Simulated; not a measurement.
**Run report: B31N32 (charge −1), single-point calculation (part 3 of 3)**

The same run, continued: B31N32 (defect cell, 63 atoms in the cell, total charge −1); DFT PBE, scalar-relativistic, plane waves, PAW, spin-polarised; cutoff 420 eV, 3×3×3 k-mesh, Gaussian smearing of 0.05 eV, collinear spins. The structure derives from a Materials Project entry.

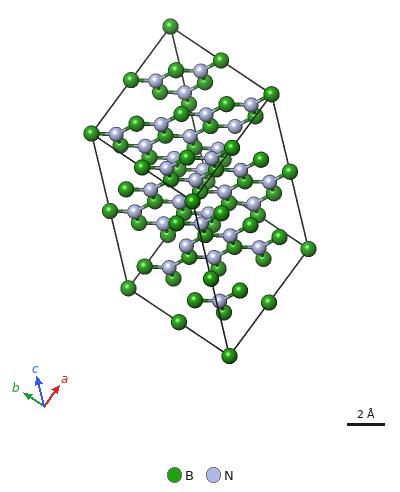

Figure 1. The input geometry (ball-and-stick view of the cell of the calculation, seen at an oblique angle).

**Output, continued**
```
  k-point 2 ↑: bands = ["-13.4142", "-13.0125", "-12.9367", "-12.6155", "-12.6066", "-12.5567", "-12.2061", "-11.9805", "-11.9087", "-11.8818", "-11.5712", "-11.4537", "-11.3949", "-11.2651", "-11.2510", "-10.8818", "-10.8198", "-10.7918", "-10.6083", "-10.5325", "-10.5183", "-10.4543", "-10.4524", "-10.2133", "-10.1910", "-10.0801", "-10.0403", "-10.0288", "-9.7630", "-9.4816", "-9.1744", "-9.1202", "-4.5139", "-4.5127", "-4.1582", "-4.0411", "-3.9765", "-3.9760", "-3.9669", "-3.9126",
      "-3.9116", "-3.7326", "-3.5304", "-3.3039", "-3.1996", "-2.9964", "-2.7244", "-2.7165", "-2.7154", "-2.3307", "-2.3276", "-2.2130", "-2.2043", "-2.0864", "-1.8672", "-1.8654", "-1.7742", "-1.6102", "-1.5511", "-1.1878", "-1.1556", "-1.1533", "-0.8744", "-0.8565", "-0.6415", "-0.6302", "-0.6300", "-0.4262", "-0.3346", "-0.3314", "-0.1885", "-0.1723", "-0.1675", "-0.0084", "0.0276", "0.1626", "0.1810", "0.1820", "0.2508", "0.3835",
      "0.4413", "0.4937", "0.5063", "0.5140", "0.5540", "0.5776", "0.6588", "0.6864", "0.7198", "0.8645", "0.9707", "0.9841", "1.0514", "1.2630", "1.2666", "1.3743", "1.4506", "1.5370", "1.5445", "1.6540", "1.8974", "1.9394", "1.9789", "1.9932", "2.2368", "2.2717", "2.3763", "2.5713", "2.6469", "2.6706", "2.7692", "2.7701", "2.8124", "2.9200", "2.9275", "3.0573", "3.0697", "3.4418", "3.7068", "3.7245",
      "3.7392", "3.7874", "4.0241", "4.3809", "4.4398", "4.6183", "4.6921", "4.9218", "8.9773", "8.9861", "9.1413", "9.1479", "9.3696", "9.5068", "9.6407", "9.6688", "9.6879", "9.8702", "9.8711", "9.9180", "10.2135", "10.4224", "10.9086", "10.9283", "11.1022", "11.1183", "11.1537", "11.5545", "11.8012", "11.9178", "11.9569", "12.2755", "12.2968", "12.3915", "12.4170", "12.7759", "12.8318", "13.0490", "13.2338", "13.4841",
      "13.5673", "13.7203", "13.9362", "14.0786", "14.2347", "14.4116", "14.4989", "14.5218", "14.6328", "14.8579", "14.8711", "14.8897", "14.9819", "15.0788", "15.1502", "15.2969", "15.3907", "15.4392", "15.5525", "15.5905", "15.6531", "15.7106", "15.8987", "16.1033", "16.1734", "16.2268", "16.2722", "16.3000", "16.3293", "16.3802", "16.3998", "16.4122"]
  k-point 13 ↓: bands = ["-13.3882", "-13.0222", "-12.9274", "-12.6291", "-12.6213", "-12.5032", "-12.1369", "-11.9339", "-11.9115", "-11.8437", "-11.5817", "-11.3819", "-11.3388", "-11.2532", "-11.2443", "-10.8235", "-10.7874", "-10.7770", "-10.5271", "-10.5246", "-10.5152", "-10.4525", "-10.4522", "-10.1715", "-10.1395", "-10.0398", "-10.0390", "-10.0295", "-9.7170", "-8.9844", "-8.6294", "-8.6259", "-4.5077", "-4.5053", "-4.1503", "-4.0162", "-3.9789", "-3.9744", "-3.9558", "-3.9167",
      "-3.9064", "-3.7056", "-3.4943", "-3.2442", "-3.1134", "-2.8965", "-2.7236", "-2.7211", "-2.7177", "-2.3307", "-2.3274", "-2.1558", "-2.1484", "-2.0186", "-1.8652", "-1.8633", "-1.7038", "-1.5368", "-1.1585", "-1.1557", "-1.0817", "-1.0413", "-0.9357", "-0.7860", "-0.6330", "-0.6291", "-0.5806", "-0.5232", "-0.3670", "-0.3338", "-0.3332", "-0.3197", "-0.2008", "-0.1366", "-0.1286", "-0.1060", "0.1452", "0.1639", "0.2363", "0.4646",
      "0.4976", "0.5129", "0.5168", "0.5677", "0.5801", "0.6318", "0.7555", "0.7687", "0.8721", "1.0741", "1.0950", "1.1288", "1.1765", "1.2622", "1.2643", "1.3796", "1.4737", "1.5701", "1.9378", "1.9874", "2.0132", "2.1095", "2.1636", "2.1989", "2.2730", "2.3914", "2.4023", "2.4488", "2.5567", "2.5714", "2.7576", "2.8272", "2.9958", "3.0079", "3.1065", "3.1310", "3.4449", "3.5169", "3.5727", "3.8275",
      "3.8305", "3.9328", "4.0307", "4.4772", "4.5441", "4.8012", "6.3534", "6.5452", "9.0263", "9.0614", "9.3101", "9.3191", "9.4411", "9.4630", "9.4814", "9.5166", "9.7147", "9.7612", "9.9090", "10.2466", "10.3716", "10.5581", "10.8371", "10.9285", "11.0562", "11.2447", "11.4074", "11.4887", "11.4892", "11.6305", "11.7895", "12.0154", "12.0477", "12.2223", "12.2253", "12.4582", "12.6995", "13.0496", "13.2813", "13.3440",
      "13.3623", "13.7529", "13.9410", "14.2838", "14.3694", "14.3874", "14.5061", "14.8065", "14.8991", "14.9902", "15.0289", "15.1582", "15.1838", "15.3648", "15.4351", "15.4493", "15.4936", "15.6876", "15.6990", "15.7044", "15.7814", "15.7917", "15.9208", "15.9225", "15.9550", "16.0913", "16.1370", "16.2077", "16.3178", "16.3831", "16.3891", "16.4243"]
--- Löwdin populations: 63 sites ---
  site symbol       q [e]    m [muB]
     0      B      2.5994     0.0000
     1      B      2.5995     0.0000
     2      B      2.6043    -0.0000
     3      B      2.6598    -0.0196
     4      B      2.6043    -0.0000
     5      B      2.6596    -0.0197
     6      B      2.6596    -0.0195
     7      B      2.5994     0.0000
     8      B      2.6324    -0.0024
     9      B      2.6043    -0.0000
    10      B      2.6322    -0.0024
    11      B      2.6594    -0.0197
    12      B      2.6301     0.0040
    13      B      2.5970    -0.0003
    14      B      2.6323    -0.0024
    15      B      2.6103    -0.0001
    16      B      2.6597    -0.0195
    17      B      2.6301     0.0040
    18      B      2.6103    -0.0001
    19      B      2.6301     0.0040
    20      B      2.6104    -0.0001
    21      B      2.5970    -0.0003
    22      B      2.6597    -0.0196
    23      B      2.6104    -0.0001
    24      B      2.6104    -0.0001
    25      B      2.6132    -0.0001
    26      B      2.6302    -0.0037
    27      B      2.6103    -0.0001
    28      B      2.6300    -0.0037
    29      B      2.5970    -0.0003
    30      B      2.6301    -0.0038
    31      N      5.3441     0.0041
    32      N      5.3374    -0.0001
    33      N      5.3374    -0.0001
    34      N      5.3400    -0.0001
    35      N      5.3424     0.0330
    36      N      5.3400    -0.0001
    37      N      5.3424     0.0329
    38      N      5.3424     0.0331
    39      N      5.3374    -0.0001
    40      N      5.2887     0.6223
    41      N      5.3400    -0.0001
    42      N      5.2897     0.6188
    43      N      5.3425     0.0328
    44      N      5.3507     0.0163
    45      N      5.3414    -0.0001
    46      N      5.2882     0.6219
    47      N      5.3400    -0.0001
    48      N      5.3424     0.0329
    49      N      5.3507     0.0164
    50      N      5.3400    -0.0001
    51      N      5.3507     0.0163
    52      N      5.3400    -0.0001
    53      N      5.3414    -0.0001
    54      N      5.3425     0.0328
    55      N      5.3400    -0.0001
    56      N      5.3400    -0.0001
    57      N      5.3364    -0.0004
    58      N      5.3491     0.0007
    59      N      5.3400    -0.0001
    60      N      5.3491     0.0007
    61      N      5.3414    -0.0001
    62      N      5.3491     0.0007
  spilling = 0.007441 (of n_electrons = 254.000000)
--- Bader charges: 63 sites ---
  site symbol  charge [e]  shift [e]    m [muB]
     0      B      2.2200     0.0005     0.0000
     1      B      2.2200     0.0005     0.0000
     2      B      2.2184     0.0005     0.0000
     3      B      2.2076     0.0005    -0.0007
     4      B      2.2185     0.0005     0.0000
     5      B      2.2077     0.0005    -0.0007
     6      B      2.2073     0.0005    -0.0006
     7      B      2.2200     0.0005     0.0000
     8      B      2.2136     0.0005    -0.0008
     9      B      2.2184     0.0005     0.0000
    10      B      2.2135     0.0005    -0.0008
    11      B      2.2076     0.0005    -0.0007
    12      B      2.2102     0.0005     0.0030
    13      B      2.2206     0.0005    -0.0001
    14      B      2.2135     0.0005    -0.0008
    15      B      2.2166     0.0005     0.0000
    16      B      2.2073     0.0005    -0.0006
    17      B      2.2101     0.0005     0.0029
    18      B      2.2166     0.0005     0.0000
    19      B      2.2102     0.0005     0.0029
    20      B      2.2166     0.0005     0.0000
    21      B      2.2206     0.0005    -0.0001
    22      B      2.2075     0.0005    -0.0006
    23      B      2.2165     0.0005     0.0000
    24      B      2.2165     0.0005     0.0000
    25      B      2.2157     0.0005    -0.0001
    26      B      2.2086     0.0005    -0.0015
    27      B      2.2165     0.0005     0.0000
    28      B      2.2086     0.0005    -0.0015
    29      B      2.2206     0.0005    -0.0001
    30      B      2.2086     0.0005    -0.0015
    31      N     -2.2249     0.0005     0.0018
    32      N     -2.2209     0.0005    -0.0007
    33      N     -2.2208     0.0005    -0.0007
    34      N     -2.2242     0.0005    -0.0005
    35      N     -2.2084     0.0005     0.0347
    36      N     -2.2242     0.0005    -0.0005
    37      N     -2.2086     0.0005     0.0346
    38      N     -2.2084     0.0005     0.0347
    39      N     -2.2208     0.0005    -0.0007
    40      N     -1.7321     0.0004     0.5921
    41      N     -2.2242     0.0005    -0.0005
    42      N     -1.7348     0.0004     0.5890
    43      N     -2.2085     0.0005     0.0345
    44      N     -2.2308     0.0004     0.0094
    45      N     -2.2254     0.0005    -0.0002
    46      N     -1.7333     0.0004     0.5917
    47      N     -2.2234     0.0005    -0.0005
    48      N     -2.2085     0.0005     0.0346
    49      N     -2.2305     0.0004     0.0095
    50      N     -2.2233     0.0005    -0.0005
    51      N     -2.2306     0.0004     0.0094
    52      N     -2.2234     0.0005    -0.0005
    53      N     -2.2254     0.0005    -0.0002
    54      N     -2.2086     0.0005     0.0344
    55      N     -2.2234     0.0005    -0.0005
    56      N     -2.2234     0.0005    -0.0005
    57      N     -2.2180     0.0005    -0.0010
    58      N     -2.2321     0.0005     0.0003
    59      N     -2.2233     0.0005    -0.0005
    60      N     -2.2321     0.0005     0.0003
    61      N     -2.2255     0.0005    -0.0002
    62      N     -2.2321     0.0005     0.0003
  estimated error of the sums over rays = 4.3e-4 e
```

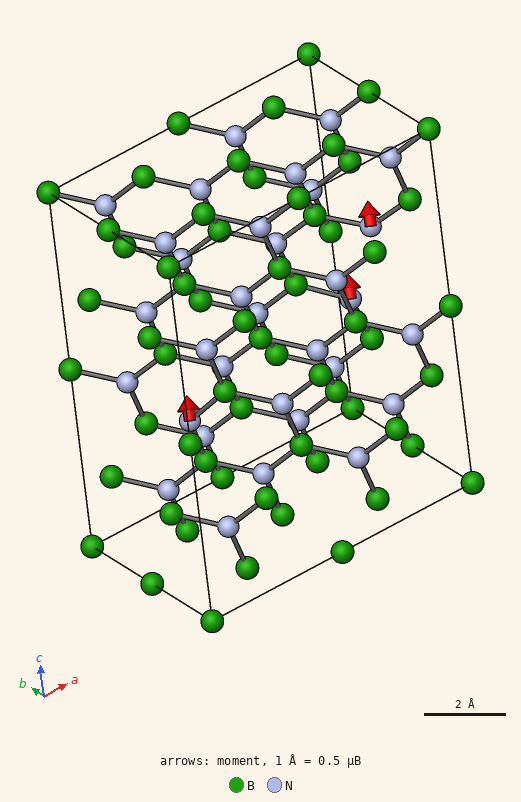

Figure 2. Magnetic moments of the sites as red arrows (ball-and-stick view of the cell of the calculation, seen slightly off an axis); small moments hardly show. The run is collinear, so the axis drawn is arbitrary. Site moments: N41, N43, N47 (0.33 μB). They are counted near the atoms and needn't add up to the moment of the cell. Atoms are counted from 1 in the order of the input.

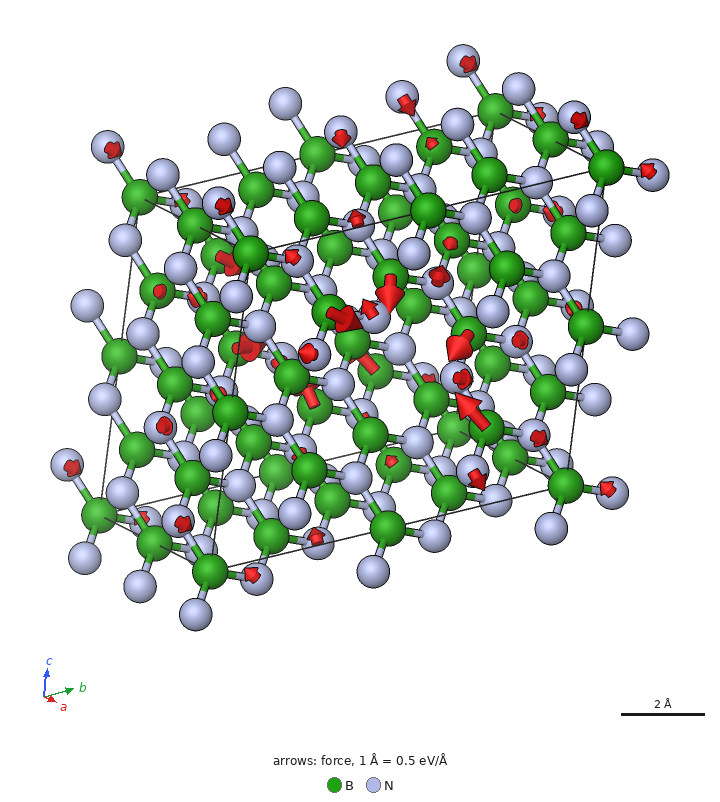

Figure 3. Forces on the atoms as red arrows (ball-and-stick view of the cell of the calculation, seen slightly off an axis; bonded neighbours outside the cell are drawn too); the smallest are left out. The largest act on B23 (0.59 eV/Å); B4 (0.58 eV/Å); B7, B12 (0.54 eV/Å); B6, B17 (0.53 eV/Å), among others. Atoms are counted from 1 in the order of the input and aren't labelled in the picture. The geometry is not a stationary point of this energy.

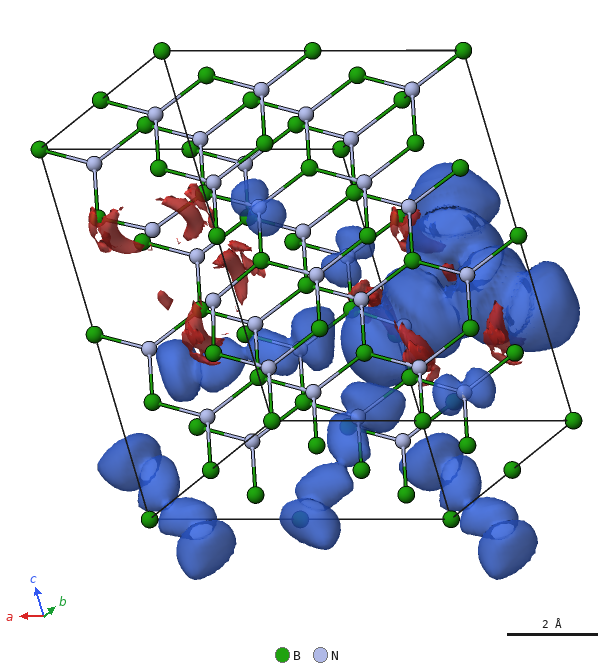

Figure 4. Isosurfaces of the spin density at +0.006 (blue) and −0.006 e/Å³ (red), seen at an oblique angle. Sticks mark near contacts. The outline is the calculation cell. The cell of the calculation (63 atoms) carries 2.0 μB net. Core electrons are frozen (PAW), so the fields are smoothed inside the atomic spheres.

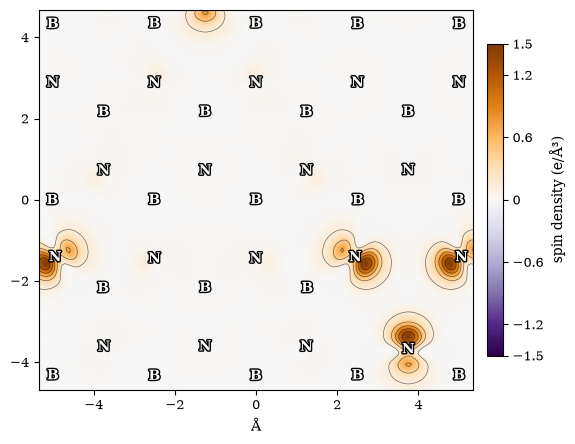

Figure 5. Magnetisation density (up minus down) on the (111) plane of the calculation cell. Atoms in the plane: B and N. The cell of the calculation (63 atoms) carries 2.0 μB net.

Run time: the run behind this (63 atoms in its input) needed 13 min on 4 threads of Arm Neoverse N1, with a peak memory of 3.7 GiB. The command was `dft run input.yaml --threads 4 --pin off --max-ram 10240MiB --backend cpu --events-out ev --progress --plain --runs-dir out`. The host was shared, and the program was a development build.
